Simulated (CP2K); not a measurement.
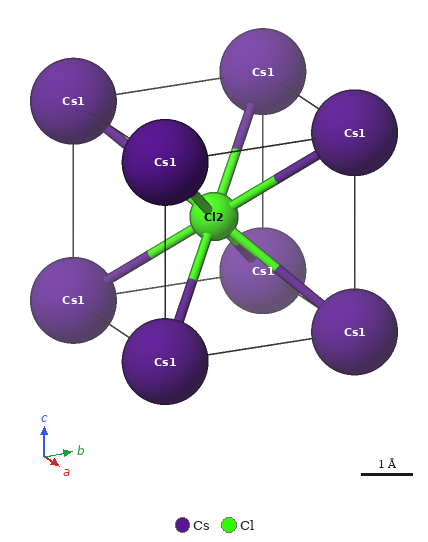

The structure (ball-and-stick view of the cell of the calculation, seen at an oblique angle; atoms are numbered from 1 in the order of the input).

Single-point calculation of CsCl

- system: CsCl (Pm-3m, 2 atoms in the cell)
- method: with the settings of its input (CP2K 2026.2)

The structure derives from a Materials Project entry. The geometry comes from this level: r2SCAN. It belongs to a series of runs on one base structure; here: XC_FUNCTIONAL = OLYP.

Input
```
&GLOBAL
 PROJECT run
 RUN_TYPE ENERGY_FORCE
 PRINT_LEVEL LOW
&END GLOBAL
&FORCE_EVAL
 METHOD QS
 STRESS_TENSOR ANALYTICAL
 &DFT
  BASIS_SET_FILE_NAME BASIS_MOLOPT
  POTENTIAL_FILE_NAME GTH_POTENTIALS
  &QS
   EXTRAPOLATION USE_GUESS
  &END QS
  &MGRID
   CUTOFF 350
   REL_CUTOFF 50
  &END MGRID
  &XC
   &XC_FUNCTIONAL OLYP
   &END XC_FUNCTIONAL
  &END XC
  &KPOINTS
   SCHEME MONKHORST-PACK 5 5 5
   SYMMETRY F
   FULL_GRID F
  &END KPOINTS
  &SCF
   ADDED_MOS 8
   EPS_SCF 1e-6
   MAX_SCF 80
   &DIAGONALIZATION
   &END DIAGONALIZATION
   &MIXING
    METHOD BROYDEN_MIXING
    ALPHA 0.3
   &END MIXING
   &SMEAR
    METHOD FERMI_DIRAC
    ELECTRONIC_TEMPERATURE [K] 232
   &END SMEAR
   &PRINT
    &ITERATION_INFO
    &END ITERATION_INFO
   &END PRINT
  &END SCF
  &PRINT
   &BAND_STRUCTURE
    FILE_NAME bands.bs
    ADDED_MOS 6
    &KPOINT_SET
     UNITS B_VECTOR
     SPECIAL_POINT 0.00000000 0.00000000 0.00000000
     NPOINTS 0
    &END KPOINT_SET
    &KPOINT_SET
     UNITS B_VECTOR
     SPECIAL_POINT 0.00000000 0.50000000 0.00000000
     NPOINTS 0
    &END KPOINT_SET
    &KPOINT_SET
     UNITS B_VECTOR
     SPECIAL_POINT 0.50000000 0.50000000 0.00000000
     NPOINTS 0
    &END KPOINT_SET
    &KPOINT_SET
     UNITS B_VECTOR
     SPECIAL_POINT 0.50000000 0.50000000 0.50000000
     NPOINTS 0
    &END KPOINT_SET
   &END BAND_STRUCTURE
  &END PRINT
 &END DFT
 &SUBSYS
  &CELL
   A 4.13683273 0.00000000 0.00000000
   B 0.00000000 4.13683273 0.00000000
   C 0.00000000 -0.00000000 4.13683273
  &END CELL
  &COORD
   SCALED
   Cs -0.00000000 0.00000000 -0.00000000
   Cl 0.50000000 0.50000000 0.50000000
  &END COORD
  &KIND Cs
   BASIS_SET SZV-MOLOPT-SR-GTH
   POTENTIAL GTH-PBE
  &END KIND
  &KIND Cl
   BASIS_SET SZV-MOLOPT-SR-GTH
   POTENTIAL GTH-PBE
  &END KIND
 &END SUBSYS
 &PRINT
  &STRESS_TENSOR
  &END STRESS_TENSOR
  &FORCES
  &END FORCES
 &END PRINT
&END FORCE_EVAL
```

Machine: 2 threads of Arm Neoverse V1, 24 GiB of memory available, shared host.

Launched with:
```bash
cp2k.psmp -i run.inp
```

Log
```
nardyb

 CP2K| version string:                                       CP2K version 2026.2
 CP2K|            -lib tblite libvori libbqb
 CP2K| Input file name                                                   run.inp

 GLOBAL| Force Environment number                                              1
 GLOBAL| Cholesky decomposition library                                ScaLAPACK
 GLOBAL| Direct generalized diagonalization requested                          F
 GLOBAL| Matrix multiplication library                                 ScaLAPACK

 GENERATE|  Preliminary Number of Bonds generated:                             0
 GENERATE|  Achieved consistency in connectivity generation.

 *******************************************************************************
 *******************************************************************************
 **                                                                           **
 **     #####                         ##              ##                      **
 **    ##   ##            ##          ##              ##                      **
 **   ##     ##                       ##            ######                    **
 **   ##     ##  ##   ##  ##   #####  ##  ##   ####   ##    #####    #####    **
 **   ##     ##  ##   ##  ##  ##      ## ##   ##      ##   ##   ##  ##   ##   **
 **   ##  ## ##  ##   ##  ##  ##      ####     ###    ##   ######   ######    **
 **    ##  ###   ##   ##  ##  ##      ## ##      ##   ##   ##       ##        **
 **     #######   #####   ##   #####  ##  ##  ####    ##    #####   ##        **
 **           ##                                                    ##        **
 **                                                                           **
 **                                                ... make the atoms dance   **
 **                                                                           **
 **                      J. Chem. Phys. 152, 194103 (2020)                    **
 **                                                                           **
 *******************************************************************************

 *** available. The full set of unoccupied MOs will be used. Use           ***
 *** 'ADDED_MOS -1' to always use all available MOs and to get rid of this ***
 *** warning.                                                              ***

 TOTAL NUMBERS AND MAXIMUM NUMBERS

  Total number of            - Atomic kinds:                                   2
                             - Atoms:                                          2
                             - Shell sets:                                     2
                             - Shells:                                         5
                             - Primitive Cartesian functions:                 10
                             - Cartesian basis functions:                      9
                             - Spherical basis functions:                      9

  Maximum angular momentum of- Orbital basis functions:                        1
                             - Local part of the GTH pseudopotential:          2
                             - Non-local part of the GTH pseudopotential:      3

 SCF PARAMETERS         Density guess:                                    ATOMIC
                        --------------------------------------------------------
                        max_scf:                                              80
                        max_scf_history:                                       0
                        max_diis:                                              4
                        --------------------------------------------------------
                        eps_scf:                                        1.00E-06
                        eps_scf_history:                                0.00E+00
                        eps_diis:                                       1.00E-01
                        eps_eigval:                                     1.00E-05
                        --------------------------------------------------------
                        level_shift [a.u.]:                             0.000000
                        added MOs                                         1    0
                        --------------------------------------------------------
                        Mixing method:                            BROYDEN_MIXING
                                                charge density mixing in g-space
                        --------------------------------------------------------
                        Smear method:                                FERMI_DIRAC
                        Electronic temperature [K]:                        232.0
                        Electronic temperature [a.u.]:                  7.35E-04
                        Accuracy threshold:                             1.00E-10
                        --------------------------------------------------------
                        No outer SCF

 Extrapolation method: initial_guess

 Number of electrons:                                                         16
 Number of occupied orbitals:                                                  8
 Number of molecular orbitals:                                                 9

 Number of orbital functions:                                                  9
 Number of independent orbital functions:                                      9

 SCF WAVEFUNCTION OPTIMIZATION

  ------------------------------------------------------------------------------
     1 NoMix/Diag. 0.30E+00    0.2     0.78573315       -35.2516226299 -3.53E+01
     2 Broy./Diag. 0.30E+00    0.2     0.01964854       -34.5611651406  6.90E-01
     3 Broy./Diag. 0.30E+00    0.2     0.10871996       -35.1341117100 -5.73E-01
     4 Broy./Diag. 0.30E+00    0.2     0.01521637       -35.1769002675 -4.28E-02
     5 Broy./Diag. 0.30E+00    0.2     0.00922181       -35.1764067027  4.94E-04
     6 Broy./Diag. 0.30E+00    0.2     0.00148571       -35.1773253697 -9.19E-04
     7 Broy./Diag. 0.30E+00    0.2     0.00044530       -35.1748938645  2.43E-03
     8 Broy./Diag. 0.30E+00    0.2     0.00004170       -35.1749798893 -8.60E-05
     9 Broy./Diag. 0.30E+00    0.2     0.00000493       -35.1749171688  6.27E-05
    10 Broy./Diag. 0.30E+00    0.2     0.00000070       -35.1749179832 -8.14E-07

  *** SCF run converged in    10 steps ***

  Electronic density on regular grids:        -16.0000000000        0.0000000000
  Core density on regular grids:               15.9999999981       -0.0000000019
  Total charge density on r-space grids:       -0.0000000019
  Total charge density g-space grids:          -0.0000000019

  Overlap energy of the core charge distribution:               0.00000000000000
  Self energy of the core charge distribution:                -76.02798656344766
  Core Hamiltonian energy:                                     16.95833674755398
  Hartree energy:                                              30.25880668273933
  Exchange-correlation energy:                                 -6.36407485007790
  Electronic entropic energy:                                  -0.00000000000000
  Fermi energy:                                                 0.23063232758257

  Total energy:                                               -35.17491798323224
  Total energy (extrapolated to T->0):                        -35.17491798323224

 KPOINTS| Band Structure Calculation
 KPOINTS| Number of k-point sets                                               4
 KPOINTS| Number of added MOs/bands                                            6
 KPOINTS| Number of k-points in set    1                                       1
 KPOINTS| In units of b-vector [2pi/Bohr]
 KPOINTS| Special point     1 not specifi     0.000000     0.000000     0.000000
 KPOINTS| Time for k-point line                                            0.002
 KPOINTS| Number of k-points in set    2                                       1
 KPOINTS| In units of b-vector [2pi/Bohr]
 KPOINTS| Special point     1 not specifi     0.000000     0.500000     0.000000
 KPOINTS| Time for k-point line                                            0.002
 KPOINTS| Number of k-points in set    3                                       1
 KPOINTS| In units of b-vector [2pi/Bohr]
 KPOINTS| Special point     1 not specifi     0.500000     0.500000     0.000000
 KPOINTS| Time for k-point line                                            0.002
 KPOINTS| Number of k-points in set    4                                       1
 KPOINTS| In units of b-vector [2pi/Bohr]
 KPOINTS| Special point     1 not specifi     0.500000     0.500000     0.500000
 KPOINTS| Time for k-point line                                            0.002

 ENERGY| Total FORCE_EVAL ( QS ) energy [hartree]            -35.174916876705083

 FORCES| Atomic forces [hartree/bohr]
 FORCES|   Atom     x               y               z               |f|
 FORCES|      1  1.92347063E-10  1.92348887E-10  1.92343446E-10   3.33153851E-10
 FORCES|      2  4.53634433E-11  4.53649891E-11  4.53625532E-11   7.85721672E-11
 FORCES| Sum     2.37710506E-10  2.37713877E-10  2.37706000E-10
 FORCES| Total atomic force                                       4.11726018E-10

 STRESS| Analytical stress tensor [bar]
 STRESS|                        x                   y                   z
 STRESS|      x        5.72199841177E+04   9.92059389669E-05   9.92063896075E-05
 STRESS|      y        9.92059389669E-05   5.72199841177E+04   9.92069002661E-05
 STRESS|      z        9.92063896075E-05   9.92069002661E-05   5.72199841177E+04
 STRESS| 1/3 Trace                                             5.72199841177E+04
 STRESS| Determinant                                           1.87345471046E+14

 STRESS| Eigenvectors and eigenvalues of the analytical stress tensor [bar]
 STRESS|                        1                   2                   3
 STRESS| Eigenvalues   5.72199840185E+04   5.72199840185E+04   5.72199843161E+04
 STRESS|      x           0.193420423055     -0.793219344087      0.577400737886
 STRESS|      y          -0.783727761797      0.229121799790      0.577298879480
 STRESS|      z           0.590219734788      0.564186381461      0.577351185709
```

File bands.bs
```
# Set 1: 1 special points, 1 k-points, 9 bands
#  Special point 1          0.00000000     0.00000000     0.00000000  not specified
#  Point 1      Spin 1:     0.00000000     0.00000000     0.00000000       1.00000000
#   Band    Energy [eV]     Occupation
       1   -18.28484158     2.00000000
       2    -7.67382954     2.00000000
       3    -4.70744402     2.00000000
       4    -4.70744402     2.00000000
       5    -4.70744402     2.00000000
       6     4.26951223     2.00000000
       7     4.26951223     2.00000000
       8     4.26951223     2.00000000
       9     9.19831769     0.00000000
# Set 2: 1 special points, 1 k-points, 9 bands
#  Special point 1          0.00000000     0.50000000     0.00000000  not specified
#  Point 1      Spin 1:     0.00000000     0.50000000     0.00000000       1.00000000
#   Band    Energy [eV]     Occupation
       1   -18.21970592     2.00000000
       2    -7.76476806     2.00000000
       3    -4.96057478     2.00000000
       4    -4.61261118     2.00000000
       5    -4.61261118     2.00000000
       6     2.67183713     2.00000000
       7     4.15935170     2.00000000
       8     4.15935170     2.00000000
       9    11.91685278     0.00000000
# Set 3: 1 special points, 1 k-points, 9 bands
#  Special point 1          0.50000000     0.50000000     0.00000000  not specified
#  Point 1      Spin 1:     0.50000000     0.50000000     0.00000000       1.00000000
#   Band    Energy [eV]     Occupation
       1   -18.15992612     2.00000000
       2    -7.43582341     2.00000000
       3    -5.33163022     2.00000000
       4    -5.33163022     2.00000000
       5    -4.54351903     2.00000000
       6     3.83618661     2.00000000
       7     3.83618661     2.00000000
       8     4.25085198     2.00000000
       9    20.15178794     0.00000000
# Set 4: 1 special points, 1 k-points, 9 bands
#  Special point 1          0.50000000     0.50000000     0.50000000  not specified
#  Point 1      Spin 1:     0.50000000     0.50000000     0.50000000       1.00000000
#   Band    Energy [eV]     Occupation
       1   -18.10306910     2.00000000
       2    -7.36306500     2.00000000
       3    -5.18284825     2.00000000
       4    -5.18284825     2.00000000
       5    -5.18284825     2.00000000
       6     3.49138708     2.00000000
       7     3.49138708     2.00000000
       8     3.49138708     2.00000000
       9   107.18070605     0.00000000
```

Summary

- outcome: converged
- space group (tolerance 0.01 Å): Pm-3m (221)
- electrons treated: 16
- free energy: −957.1582 eV
- band gap: 4.93 eV
- pressure: 5.72 GPa
- largest force (length of the vector): under 0.001 eV/Å
- wall time: 3.1 s (CPU time 5.2 s)
- peak memory: 0.21 GiB

Remarks

Settings noted for this run: XC_FUNCTIONAL = OLYP. The cell is under a pressure of 5.7 GPa at this level, so it is not at its volume of zero pressure.
